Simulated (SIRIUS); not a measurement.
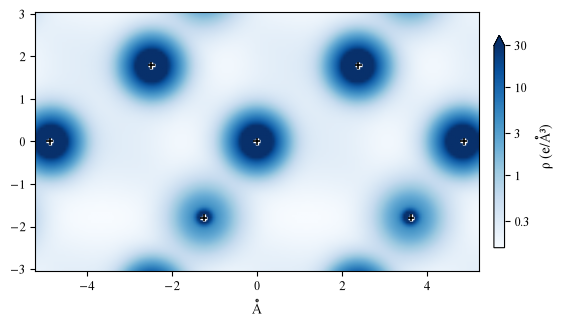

The electron density on a plane through atoms (crosses mark nuclei in the plane).

These are results of SIRIUS, Kohn-Sham DFT of a periodic cell, PBE, all-electron FP-LAPW, not measurements.

Candidates:
A. SrO, a = 5.13 Å, b = 5.13 Å, c = 5.13 Å, α = 90.00°, β = 90.00°, γ = 90.00°. Space group Fm-3m.
B. Ta$_{2}$N, a = 3.11 Å, b = 3.11 Å, c = 4.87 Å, α = 90.00°, β = 90.00°, γ = 120.00°. Space group P-3m1; a structure from a database of computed crystals, not necessarily the ambient phase.
C. Mo$_{2}$N, a = 4.20 Å, b = 4.20 Å, c = 8.00 Å, α = 90.00°, β = 90.00°, γ = 90.00°. Space group I4₁/amd; not relaxed (largest force 0.4 eV/Å).

**Which system is this?**

Candidate B: Ta$_{2}$N on the (110) plane of the conventional cell, which holds Ta and N. Ta–N (2.18 Å): ρ is about 0.6 e/Å³ halfway. Ta–Ta (2.99 Å): ρ at the midpoint is about 0.28 e/Å³.

Cost: 3 timed runs behind this (PBE single point; inputs of 2 to 6 atoms) took 1.9 to 26 min of wall time each, on 1 to 2 threads of Arm Neoverse V1 or Arm Neoverse V2. The hosts were shared with other jobs.
